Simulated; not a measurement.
KNbO$_{3}$: elastic-constant calculation

System: KNbO$_{3}$ (Pm-3m, 5 atoms in the cell).
Method: DFT, r2SCAN, plane waves, PAW.

The structure derives from a Materials Project entry.

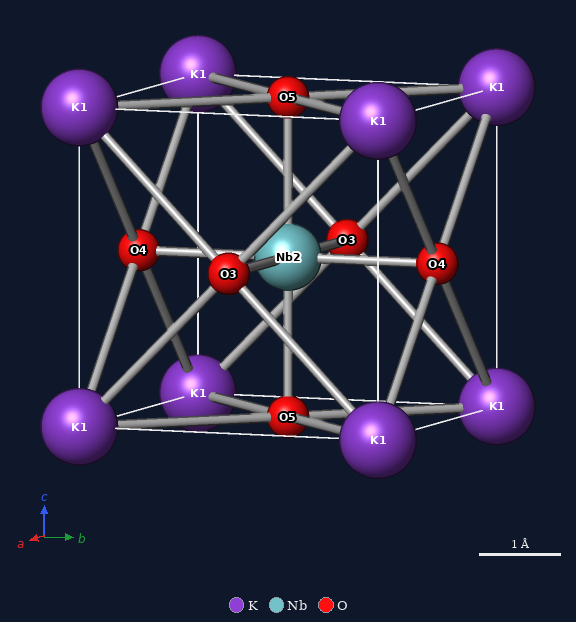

The input geometry (ball-and-stick view of the cell of the calculation, seen slightly off an axis; atoms are numbered from 1 in the order of the input). An atom can appear more than once, as a periodic image.

The input:
```yaml
crystal:
  lattice:
    - [3.99649671913, 0.0, 0.0]
    - [0.0, 3.99649671913, 0.0]
    - [0.0, 0.0, 3.99649671913]
  atoms:
    - { symbol: K, position: [0.0, 0.0, 0.0], spin: 0.2 }
    - { symbol: Nb, position: [0.5, 0.5, 0.5], spin: 0.2 }
    - { symbol: O, position: [0.0, 0.5, 0.5], spin: 0.2 }
    - { symbol: O, position: [0.5, 0.0, 0.5], spin: 0.2 }
    - { symbol: O, position: [0.5, 0.5, 0.0], spin: 0.2 }
kpoints:
  mp_grid: { grid: [6, 6, 6] }
scf:
  occupations: { method: fixed }
  lower_state_search: light
hamiltonian:
  xc: r2scan
  pseudopotentials: { kind: paw }
elastic:
  mode: relaxed_ion
  stencil: two_point
  amplitude: 0.005
accuracy: medium
magnetization:
  spin_polarized: true
```

Hardware: 2 threads of Arm Neoverse V2, 24 GiB of memory available, shared host.

Launched with:
```bash
dft run input.yaml --threads 2 --pin off --max-ram 6144MiB --backend cpu --events-out ev --progress --plain --runs-dir out
```

Log:
```
Error: inconsistent input (scf.occupations.method, magnetization): a σ = 0 step fill (method: fixed, or a smearing width below the step floor) with no hard lock on the total moment puts the same N_el/2 bands in each spin channel, which gives a total moment of zero, but the starting moments sum to +1.0000 μB; make the starting moments (crystal.atoms[].spin / magnetization.per_species / magnetization.initial_magnetization) sum to zero, or set magnetization.spin_locking.lock_magnetization: hard with an even integer magnetization.initial_magnetization, or use a smearing method with a finite width, such as fermi_dirac
```

What the run reported:

```csv
quantity,value
outcome,refused by the program
space group (tolerance 0.01 Å),Pm-3m (221)
```

Diagnosis:

Settings noted for this run: accuracy = "medium", scf.lower_state_search = "light", magnetization = {"spin_polarized": true}. The program refused the input: “inconsistent input (scf.occupations.method, magnetization): a σ = 0 step fill (method: fixed, or a smearing width below the step floor) with no hard lock on the total moment puts the same N_el/2 bands in each spin channel, which gives a total moment of zero, but the starting moments sum to +1.0000 μB …”

Run time: the run behind this (5 atoms in its input) lasted 0.14 s of wall time on 2 threads of Arm Neoverse V2. The machine was shared, and the program was a development build.
